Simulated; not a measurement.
# What a change does: single-point calculation on ZrO₂

System: ZrO₂ (Cmm2, 12 atoms in the cell).
Method of the first run: DFT r2SCAN, scalar-relativistic, plane waves, PAW, no spin polarisation.

The structure derives from an entry of the Crystallography Open Database. Text and figures count atoms from 1; the logs count them from 0 in places.

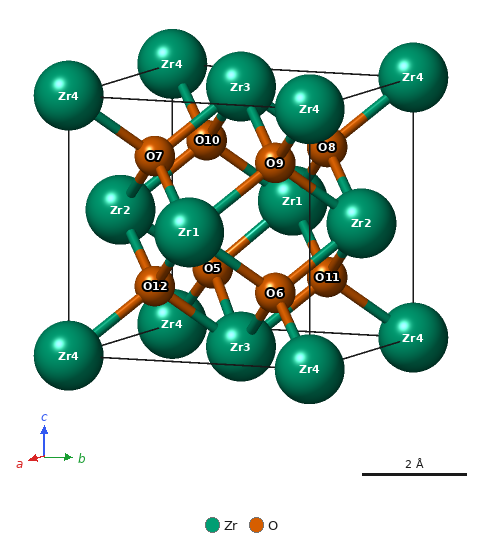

**Figure 1.** The structure as given in the input (ball-and-stick view of the cell of the calculation, seen slightly off an axis; atoms are numbered from 1 in the order of the input). An atom can appear more than once, as a periodic image.

Input, the first run:
```yaml
crystal:
  lattice:
    - [5.07, 0.0, 0.0]
    - [0.0, -5.07, 0.0]
    - [0.0, 0.0, -5.07]
  atoms:
    - { symbol: Zr, position: [0.0, 0.5, 0.5] }
    - { symbol: Zr, position: [0.5, 0.0, 0.5] }
    - { symbol: Zr, position: [0.5, 0.5, 0.0] }
    - { symbol: Zr, position: [0.0, 0.0, 0.0] }
    - { symbol: O, position: [0.1908284024, 0.25, 0.25] }
    - { symbol: O, position: [0.75, 0.75, 0.25] }
    - { symbol: O, position: [0.75, 0.25, 0.75] }
    - { symbol: O, position: [0.25, 0.75, 0.75] }
    - { symbol: O, position: [0.75, 0.75, 0.75] }
    - { symbol: O, position: [0.25, 0.25, 0.75] }
    - { symbol: O, position: [0.25, 0.75, 0.25] }
    - { symbol: O, position: [0.75, 0.25, 0.25] }
basis:
  ecutwfc: 500
kpoints:
  mp_grid: { grid: [6, 6, 6] }
hamiltonian:
  xc: r2scan
scf:
  occupations: { method: gaussian, width: 0.05 }
output:
  forces: true
  stress: true
  eigenvalues: true
```

Launched with:
```bash
dft run input.yaml --threads 2 --pin off --max-ram 5120MiB --backend cpu --events-out ev --progress --plain --runs-dir out
```

Hardware: 2 threads of Oxide Virtual Turin-like (Zen 5), 32 GiB of memory available, shared host.

Output, shortened to warnings, some set-up lines, iterations and results (the first run):
```
Basis set: ecut = 500 eV, 3287 PW (Γ), exchange–correlation on 160×160×160 points (64 copies of the dense FFT grid, shifted against one another)
Symmetry: 4 space group operations
k-points: 52 of 216 (time reversal used)
Initial density: superposition of atomic densities (neutral atoms: chi_scale 0, normalization atom), corrected by the library's trained network
[...]
SCF iter   1: F=—  HF=-21351.379492 eV  |F-HF|=—  |Δ(HF+E_count)|=         —  Δρ=1.63e-2  dr2=4.20e-1  dr2_τ=8.07e-1  ethr=1.77e-3  ⟨swp⟩=6.5  Hψ=11715  notcnv=0
SCF iter   2: F=—  HF=-21351.659667 eV  |F-HF|=—  |Δ(HF+E_count)|=   2.80e-1  Δρ=6.67e-3  dr2=2.97e-2  dr2_τ=1.39e-2  ethr=4.37e-4  ⟨swp⟩=2.1  Hψ=5650  notcnv=0  defer=208
SCF iter   3: F=—  HF=-21351.658046 eV  |F-HF|=—  |Δ(HF+E_count)|=   1.62e-3  Δρ=2.81e-3  dr2=4.94e-3  dr2_τ=7.42e-4  ethr=3.09e-5  ⟨swp⟩=2.1  Hψ=5540  notcnv=0  defer=52
SCF iter   4: F=—  HF=-21351.658039 eV  |F-HF|=—  |Δ(HF+E_count)|=   7.24e-6  Δρ=4.33e-4  dr2=1.13e-4  dr2_τ=2.79e-5  ethr=5.15e-6  ⟨swp⟩=2.1  Hψ=5147  notcnv=0
SCF iter   5: F=—  HF=-21351.658095 eV  |F-HF|=—  |Δ(HF+E_count)|=   5.59e-5  Δρ=2.22e-4  dr2=5.16e-5  dr2_τ=8.84e-6  ethr=1.17e-7  ⟨swp⟩=2.0  Hψ=5171  notcnv=0
SCF iter   6: F=—  HF=-21351.658086 eV  |F-HF|=—  |Δ(HF+E_count)|=   9.13e-6  Δρ=3.80e-5  dr2=1.06e-6  dr2_τ=1.95e-7  ethr=5.38e-8  ⟨swp⟩=2.0  Hψ=4521  notcnv=0
SCF iter   7: F=—  HF=-21351.658086 eV  |F-HF|=—  |Δ(HF+E_count)|=   7.33e-7  Δρ=1.54e-5  dr2=2.78e-7  dr2_τ=2.42e-8  ethr=1.04e-10  ⟨swp⟩=6.9  Hψ=13403  notcnv=0
SCF iter   8: F=-21351.658086 eV  HF=-21351.658086 eV  |F-HF|=2.24e-8  |Δ(HF+E_count)|=   4.24e-8  Δρ=5.48e-6  dr2=3.42e-8  dr2_τ=3.54e-9  ethr=1.04e-10  ⟨swp⟩=4.0  Hψ=9425  …
SCF 1 converged in 8 iterations: F = -21351.658086 eV  dr2 = 3.42e-8
SCF converged after 8 iterations
Free energy (F): -21351.658086 eV
Harris-Foulkes:  -21351.658086 eV  (|F-HF|=2.24e-8)
Internal energy: -21351.658086 eV  (E = F + TS)
E sigma→0 (E₀):  -21351.658086 eV
Fermi energy:    13.990906 eV
--- Per-component energies (eV) ---
  E_band       = -303.276980
  E_kinetic    = 2764.105763
  E_local      = -4546.380987  (includes V_loc(G=0)·N_el)
  E_nonlocal   = 677.699114
  E_hartree    = 1508.782535
  E_xc         = -1224.401353
  E_vxc        = -1707.870405  (∫ρ·V_xc dr)
  E_paw        = -13158.673273  (= ΣΔE_a)
  E_vpaw       = -611.646326  (= ΣTr[D̂ρ^β])
  E_aug_tail   = 0.008521  (compensation charges beyond the density's cutoff)
  E_vtau       = 103.233468  (kinetic-family band-sum trace: ∫τ·v_τ [+ j·A + Jᵃ·Aᵃ] dr)
  E_ewald      = -7371.883913
  E_core_change = -0.914494  (= ΣΔE_core)
  E_smearing   = -0.000000  (= −TS)
  E_closure    = 0.000000  (closes the sum)
  Σ components = -21351.658086   (vs F -21351.658086, Δ=0.00e0)
--- Forces (eV/Å), atoms counted from 1 ---
  atom   1  Zr    -0.48126723    -0.41685597    -0.41685597
  atom   2  Zr     0.09633317     0.20988236    -0.20988236
  atom   3  Zr     0.09633317    -0.20988236     0.20988236
  atom   4  Zr    -0.48126723     0.41685597     0.41685597
  atom   5  O      3.85686868     0.00000000     0.00000000
  atom   6  O     -0.12680542     0.00000000     0.00000000
  atom   7  O     -0.12680542     0.00000000     0.00000000
  atom   8  O      0.00701596    -0.00000000     0.00000000
  atom   9  O     -0.76902682    -0.00000000    -0.00000000
  atom  10  O      0.48706685    -0.00000000    -0.00000000
  atom  11  O      0.48706685    -0.00000000    -0.00000000
  atom  12  O     -3.04550625     0.00000000    -0.00000000
  max |Σ_I F_I| component: 6.31e-6 eV/Å
--- Stress (GPa, compression-positive) ---
        6.177003      -0.000000      -0.000000
       -0.000000       4.262252       2.936935
       -0.000000       2.936935       4.262252
  P = ⅓ Tr σ = 4.9005 GPa (49.005 kbar)
```

The second run used a changed input.

The two runs side by side:

| quantity | the first run | the second run |
| --- | --- | --- |
| outcome | converged | converged |
| free energy per atom (eV) | −1779.3048 | −1779.3140 |
| gap on the mesh (eV) | 3.85 | 3.85 |
| pressure (GPa) | 4.90 | 4.54 |
| largest force (eV/Å) | 3.857 | 3.442 |
| SCF iterations | 8 | 8 |
| irreducible k-points | 52 | 52 |
| plane waves at Γ | 3287 | 3287 |
| wall time (shared host) | 36 s | 36 s |

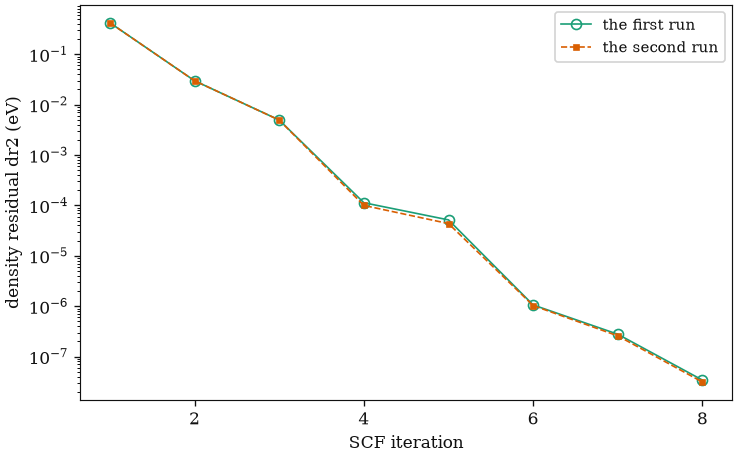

**Figure 2.** Convergence of the two runs: density residual dr2 against the SCF iteration. The first run takes 8 iterations in all, and the second run takes 8.

Which change of the input explains these differences?

The change (lines with − go, lines with + come):
```diff
-    - { symbol: O, position: [0.1908284024, 0.25, 0.25] }
+    - { symbol: O, position: [0.3032544379, 0.25, 0.25] }
```

With the same functional and potentials, the second run lies 9.1 meV per atom lower. The pressure goes from 4.90 to 4.54 GPa. The largest force goes from 3.857 to 3.442 eV/Å. The number of SCF iterations is the same.

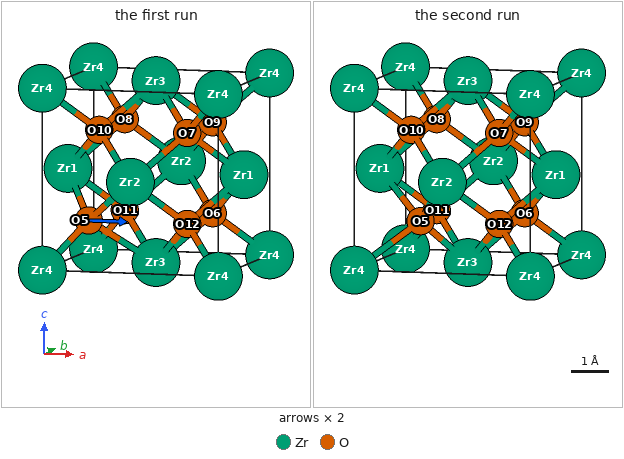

**Figure 3.** The two input geometries at one scale (ball-and-stick view of the cell of the calculation, seen slightly off an axis). The blue arrows on the first give the shifts of the atoms relative to the cell, magnified 2 times. O5 moves most: 0.57 Å. Zr stays in place. The cell stays as it was. Among the contacts that change: Zr2–O5 2.381 → 2.051 Å, Zr1–O5 2.037 → 2.362 Å.

Output, shortened to warnings, some set-up lines, iterations and results (the second run):
```
Basis set: ecut = 500 eV, 3287 PW (Γ), exchange–correlation on 160×160×160 points (64 copies of the dense FFT grid, shifted against one another)
Symmetry: 4 space group operations
k-points: 52 of 216 (time reversal used)
Initial density: superposition of atomic densities (neutral atoms: chi_scale 0, normalization atom), corrected by the library's trained network
[...]
SCF iter   1: F=—  HF=-21351.489453 eV  |F-HF|=—  |Δ(HF+E_count)|=         —  Δρ=1.63e-2  dr2=4.19e-1  dr2_τ=8.05e-1  ethr=1.77e-3  ⟨swp⟩=6.6  Hψ=11584  notcnv=0
SCF iter   2: F=—  HF=-21351.769174 eV  |F-HF|=—  |Δ(HF+E_count)|=   2.80e-1  Δρ=6.67e-3  dr2=2.97e-2  dr2_τ=1.39e-2  ethr=4.37e-4  ⟨swp⟩=2.2  Hψ=5652  notcnv=0  defer=208
SCF iter   3: F=—  HF=-21351.767506 eV  |F-HF|=—  |Δ(HF+E_count)|=   1.67e-3  Δρ=2.81e-3  dr2=4.93e-3  dr2_τ=7.39e-4  ethr=3.09e-5  ⟨swp⟩=2.2  Hψ=5599  notcnv=0
SCF iter   4: F=—  HF=-21351.767491 eV  |F-HF|=—  |Δ(HF+E_count)|=   1.56e-5  Δρ=4.15e-4  dr2=9.99e-5  dr2_τ=2.48e-5  ethr=5.13e-6  ⟨swp⟩=2.1  Hψ=5144  notcnv=0
SCF iter   5: F=—  HF=-21351.767549 eV  |F-HF|=—  |Δ(HF+E_count)|=   5.81e-5  Δρ=2.04e-4  dr2=4.36e-5  dr2_τ=7.22e-6  ethr=1.04e-7  ⟨swp⟩=2.0  Hψ=5197  notcnv=0
SCF iter   6: F=—  HF=-21351.767541 eV  |F-HF|=—  |Δ(HF+E_count)|=   7.63e-6  Δρ=3.76e-5  dr2=1.03e-6  dr2_τ=1.98e-7  ethr=4.54e-8  ⟨swp⟩=2.0  Hψ=4524  notcnv=0
SCF iter   7: F=—  HF=-21351.767542 eV  |F-HF|=—  |Δ(HF+E_count)|=   6.89e-7  Δρ=1.49e-5  dr2=2.58e-7  dr2_τ=2.16e-8  ethr=1.04e-10  ⟨swp⟩=6.8  Hψ=13311  notcnv=0
SCF iter   8: F=-21351.767542 eV  HF=-21351.767542 eV  |F-HF|=2.15e-8  |Δ(HF+E_count)|=   3.92e-8  Δρ=5.28e-6  dr2=3.13e-8  dr2_τ=3.52e-9  ethr=1.04e-10  ⟨swp⟩=4.0  Hψ=9395  …
SCF 1 converged in 8 iterations: F = -21351.767542 eV  dr2 = 3.13e-8
SCF converged after 8 iterations
Free energy (F): -21351.767542 eV
Harris-Foulkes:  -21351.767542 eV  (|F-HF|=2.15e-8)
Internal energy: -21351.767542 eV  (E = F + TS)
E sigma→0 (E₀):  -21351.767542 eV
Fermi energy:    13.992612 eV
--- Per-component energies (eV) ---
  E_band       = -303.364652
  E_kinetic    = 2763.728821
  E_local      = -4541.941641  (includes V_loc(G=0)·N_el)
  E_nonlocal   = 677.624341
  E_hartree    = 1506.676544
  E_xc         = -1224.342390
  E_vxc        = -1707.773225  (∫ρ·V_xc dr)
  E_paw        = -13158.629174  (= ΣΔE_a)
  E_vpaw       = -611.596003  (= ΣTr[D̂ρ^β])
  E_aug_tail   = 0.008503  (compensation charges beyond the density's cutoff)
  E_vtau       = 103.223820  (kinetic-family band-sum trace: ∫τ·v_τ [+ j·A + Jᵃ·Aᵃ] dr)
  E_ewald      = -7373.978051
  E_core_change = -0.914494  (= ΣΔE_core)
  E_smearing   = -0.000000  (= −TS)
  E_closure    = -0.000000  (closes the sum)
  Σ components = -21351.767542   (vs F -21351.767542, Δ=0.00e0)
--- Forces (eV/Å), atoms counted from 1 ---
  atom   1  Zr    -0.06080464    -0.17379470    -0.17379470
  atom   2  Zr     0.41430846     0.33494914    -0.33494914
  atom   3  Zr     0.41430846    -0.33494914     0.33494914
  atom   4  Zr    -0.06080464     0.17379470     0.17379470
  atom   5  O     -3.44177311    -0.00000000     0.00000000
  atom   6  O      0.11432045     0.00000000     0.00000000
  atom   7  O      0.11432045     0.00000000     0.00000000
  atom   8  O     -0.00577810    -0.00000000     0.00000000
  atom   9  O      0.69897246     0.00000000    -0.00000000
  atom  10  O     -0.44613718     0.00000000    -0.00000000
  atom  11  O     -0.44613718     0.00000000    -0.00000000
  atom  12  O      2.70523293    -0.00000000    -0.00000000
  max |Σ_I F_I| component: 2.84e-5 eV/Å
--- Stress (GPa, compression-positive) ---
        5.581710      -0.000000      -0.000000
       -0.000000       4.022316      -2.601883
       -0.000000      -2.601883       4.022316
  P = ⅓ Tr σ = 4.5421 GPa (45.421 kbar)
```
